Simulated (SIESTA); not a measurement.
**TiSi: 7 runs along one coordinate**

System: TiSi (2 atoms in the cell).
Method: Kohn-Sham DFT of a periodic cell, PBEsol, PseudoDojo 0.4 standard, converted to PSML, no spin polarisation (SIESTA 5.4.2).

The 7 runs differ only in the geometry, by an even scaling of the cell at fixed fractional positions. The structure derives from a Materials Project entry.

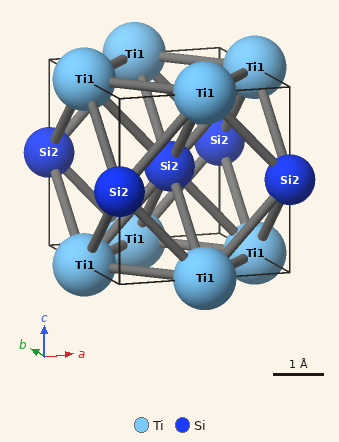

Figure 1. The structure of run 4 (ball-and-stick view of the cell 2 times as large as that of the calculation, set on its symmetry axes, seen slightly off an axis; atoms are numbered from 1 in the order of the input). An atom can appear more than once, as a periodic image.

## Input of run 4
```
SystemName                      TiSi
SystemLabel                     TiSi
NumberOfSpecies                 2
NumberOfAtoms                   2
%block ChemicalSpeciesLabel
  1  22 Ti
  2  14 Si
%endblock ChemicalSpeciesLabel

LatticeConstant                 1.0 Ang
%block LatticeVectors
     1.8161780000    -2.1176240000     0.0000000000
     1.8161780000     2.1176240000     0.0000000000
     0.0000000000     0.0000000000     3.8039340000
%endblock LatticeVectors
AtomicCoordinatesFormat         Fractional
%block AtomicCoordinatesAndAtomicSpecies
     0.5000000000     0.5000000000     0.0000000000  1  Ti
     0.0000000000     0.0000000000     0.5000000000  2  Si
%endblock AtomicCoordinatesAndAtomicSpecies

%block kgrid.MonkhorstPack
   10   0   0  0.0
    0  10   0  0.0
    0   0   7  0.0
%endblock kgrid.MonkhorstPack
XC.Functional                   GGA
XC.Authors                      PBEsol
PAO.BasisSize                   DZP
PAO.EnergyShift                 0.003 Ry
Mesh.Cutoff                     800 Ry
OccupationFunction              FD
ElectronicTemperature           0.05 eV
MaxSCFIterations                120
SCF.MustConverge                false
SCF.Mixer.Method                Pulay
SCF.Mixer.Weight                0.25
SCF.Mixer.History               8
SCF.DM.Tolerance                5.0e-05
SCF.H.Tolerance                 1.0e-03 eV
WriteForces                     true
Charge.Mulliken                 end
%block PAO.Basis
  Ti 5
  n=3 0 2
    3.151 0.000
  n=4 0 2
    8.703 0.000
  n=3 1 2
    3.568 0.000
  n=4 1 1
    8.703
  n=3 2 2
    6.267 0.000
%endblock PAO.Basis
```

Command:
```bash
siesta < TiSi.fdf > TiSi.out 2>&1
```

Lattice vectors (Å) and fractional positions of run 4:
```
   1.816178   -2.117624    0.000000
   1.816178    2.117624    0.000000
   0.000000    0.000000    3.803934
Ti  0.500000  0.500000  0.000000
Si  0.000000  0.000000  0.500000
```

Run 3 differs from it as follows:
```diff
-     1.8161780000    -2.1176240000     0.0000000000
-     1.8161780000     2.1176240000     0.0000000000
-     0.0000000000     0.0000000000     3.8039340000
+     1.8039885186    -2.1034113302     0.0000000000
+     1.8039885186     2.1034113302     0.0000000000
+     0.0000000000     0.0000000000     3.7784034724
```

## Results, with one run withheld

```csv
run,volume per atom (Å³),"free energy per atom, from the lowest run given (meV)",pressure (GPa)
1,13.752,6.67,5.37
2,14.045,0.00,2.01
3,14.337,?,?
4,14.630,3.61,−3.78
5,14.922,12.87,−6.30
6,15.215,26.47,−8.54
7,15.508,43.95,−10.54
```

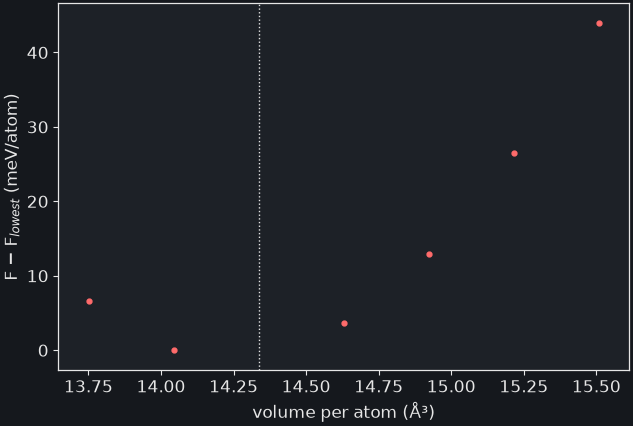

Figure 2. Free energy per atom of the runs given; the dotted line marks run 3.

Fit the runs given and predict run 3.

A cubic polynomial in V^(−2/3) (the Birch–Murnaghan form), fitted to the 6 runs given, misses them by at most 0.02 meV per atom. With x = V^(−2/3) − 0.16697 Å⁻², it reads F = 4.2926 − 3321.5 x + 5.0419e+05 x² − 58294 x³ (meV per atom). At run 3 it gives −0.84 meV per atom, and the run itself gives −0.82. The slope of the fit gives a pressure −dF/dV of −1.04 GPa there, and the run prints −1.03 GPa. The fit has its minimum at 14.233 Å³ per atom, where V d²F/dV² gives 146 GPa. Cell shape and fractional positions are held, so this is the stiffness under even scaling; the relaxed bulk modulus wasn't computed.

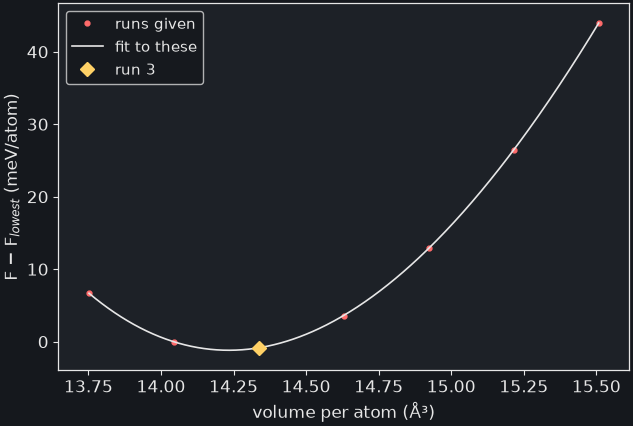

Figure 3. The fit and the withheld run.

## Some lines of the output (run 3)
```
[...]
outcell: Cell volume (Ang**3)        :     28.6745
stepf: Fermi-Dirac step function
siesta: Etot    =     -1729.180353
siesta: FreeEng =     -1729.187334
        iscf     Eharris(eV)        E_KS(eV)     FreeEng(eV)     dDmax    Ef(eV) dHmax(eV)
siesta: E_KS(eV) =            -1729.7230
siesta: E_KS - E_eggbox =     -1729.7230
siesta: Etot    =     -1729.723008
siesta: FreeEng =     -1729.731804
siesta:         Fermi =      -6.884924
siesta: Cell volume =         28.674530 Ang**3
    Orbital volume contribution        =           2.639859 eV
```

Notes: Points of doubt noted for this run: mulliken charges of long orbitals. With a small basis of atomic orbitals these values can differ much from converged plane-wave results.

Run times: 7 timed runs behind this (PBEsol single point; inputs of 2 atoms) took 78 to 87 s of wall time each (median 83 s), on one thread of Arm Neoverse V2. Launch command of the longest: `siesta TiSi.fdf > TiSi.out 2>&1`. The hosts were shared with other jobs.
